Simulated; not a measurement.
# Geometry relaxation of AgO (part 3 of 3)

The same run, continued: AgO (F-43m, 2 atoms in the cell); DFT r2SCAN, scalar-relativistic, plane waves, PAW, spin-polarised; cutoff 500 eV, 14×14×14 k-mesh, Gaussian smearing of 0.1 eV, collinear spins. The structure derives from an entry of the Crystallography Open Database.

Geometry of the input (Å; fractional positions):
```
0.0000  2.5068  2.5068
2.5068  0.0000  2.5068
2.5068  2.5068  0.0000
Ag 0.0000  0.0000  0.0000
O  0.7500  0.7500  0.7500
```

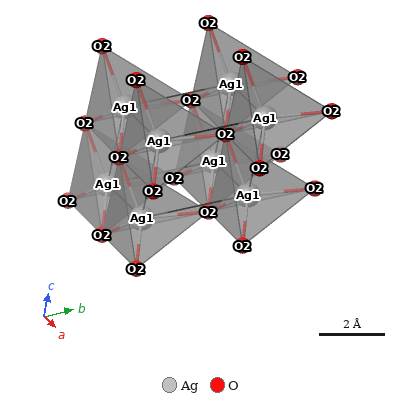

The geometry at step 2 of the log (polyhedral view of the cell of the calculation, seen slightly off an axis; polyhedra are completed across the faces of the cell; atoms are numbered from 1 in the order of the input).

Log, continued:
```
  k-point 0 ↑: bands = ["-84.1844", "-46.7978", "-46.7978", "-46.7978", "-9.3447", "3.8036", "3.8036", "3.8036", "5.9339", "5.9339", "9.6455", "10.1107", "10.1107", "10.1107", "23.1614", "23.1614", "23.1614"]
  k-point 1 ↑: bands = ["-84.1843", "-46.7985", "-46.7979", "-46.7979", "-9.3307", "3.7938", "3.8257", "3.8257", "5.9291", "5.9291", "9.4865", "10.0781", "10.0781", "10.3208", "22.5557", "23.2021", "23.2021"]
  k-point 2 ↑: bands = ["-84.1842", "-46.8005", "-46.7982", "-46.7982", "-9.2915", "3.7853", "3.8861", "3.8861", "5.9212", "5.9212", "9.1167", "9.9827", "9.9827", "10.8295", "21.2915", "23.2888", "23.2888"]
  k-point 103 ↓: bands = ["-84.6102", "-47.2435", "-47.2406", "-47.2379", "-10.0942", "3.4261", "4.2683", "4.3074", "5.6465", "6.0997", "6.3191", "6.4543", "7.7960", "16.5031", "17.6210", "19.0149", "19.9394"]
--- Relaxed structure (2 steps of the walk, 2 accepted, 1 SCFs on fresh bases) ---
  F+E_penalty+E_count = -8169.52947234 eV   max|allowed force component| = 6.129e-17 eV/Å   (the final SCF, on the basis selected at the relaxed cell)
  cell:  # Å, volume = 31.4703 Å³
    - [-2.0978602041687318e-34, 2.505861064676883, 2.505861064676883]
    - [2.505861064676883, -8.785535997344195e-34, 2.505861064676883]
    - [2.505861064676883, 2.505861064676883, -7.069828695642631e-34]
  atoms:
    - { symbol: Ag, position: [-1.9527165327690425e-34, 1.9127018497204965e-34, 1.928707722939915e-34] }
    - { symbol: O, position: [0.75, 0.75, 0.75] }
--- Löwdin populations: 2 sites ---
  site symbol       q [e]    m [muB]
     0     Ag     17.9982    -0.3096
     1      O      6.8716    -0.5918
  spilling = 0.005205 (of n_electrons = 25.000000)
```

File populations.tsv:
```
# site	symbol	l	j	q_up	q_dn
# orbitals = lowdin
# n_electrons = 25.000000
# spilling = 0.005205
0	Ag	0_4S	-	0.997736	0.997910
0	Ag	0_5S	-	0.240000	0.202607
0	Ag	1_4P	-	2.997766	2.998868
0	Ag	2_4D	-	4.608834	4.954519
1	O	0_2S	-	0.942729	0.950178
1	O	1_2P	-	2.197207	2.781525
```

Trajectory as extended XYZ (Å, eV, eV/Å), 3 frames, from step=1 to step=3:
```
2
Lattice="0.0000 2.5068 2.5068 2.5068 0.0000 2.5068 2.5068 2.5068 0.0000" Properties=species:S:1:pos:R:3:forces:R:3 step=1 energy=-8169.52945 pressure_GPa=-0.14
Ag    0.0000    0.0000    0.0000    0.0000   0.0000   0.0000
O     3.7602    3.7602    3.7602    0.0000   0.0000   0.0000
2
Lattice="0.0000 2.5059 2.5059 2.5059 0.0000 2.5059 2.5059 2.5059 0.0000" Properties=species:S:1:pos:R:3:forces:R:3 step=2 energy=-8169.52949 pressure_GPa=-0.04
Ag    0.0000    0.0000    0.0000    0.0000   0.0000   0.0000
O     3.7588    3.7588    3.7588    0.0000   0.0000   0.0000
2
Lattice="0.0000 2.5059 2.5059 2.5059 0.0000 2.5059 2.5059 2.5059 0.0000" Properties=species:S:1:pos:R:3:forces:R:3 step=3 energy=-8169.52947 pressure_GPa=-0.04
Ag    0.0000    0.0000    0.0000    0.0000   0.0000   0.0000
O     3.7588    3.7588    3.7588    0.0000   0.0000   0.0000
```

Results in brief:

```csv
quantity,value
outcome,converged
space group (tolerance 0.01 Å),F-43m (216)
electrons treated,25
free energy,−8169.5295 eV
Fermi energy,8.908 eV
gap on the k-point mesh,none (metallic)
net moment of the cell,−0.89 μB
integrated absolute moment,0.96 μB
pressure,−0.04 GPa
final volume,31.47 Å³
largest force (length of the vector) at the end,under 0.001 eV/Å
final cell,"a = 3.544 Å, b = 3.544 Å, c = 3.544 Å, α = 60.00°, β = 60.00°, γ = 60.00°"
hardware,"1 thread of Arm Neoverse V1, 24 GiB of memory available, shared host"
wall time,2.5 min
peak memory,0.52 GiB
```

Remarks:

The electronic state found may not be the lowest one.
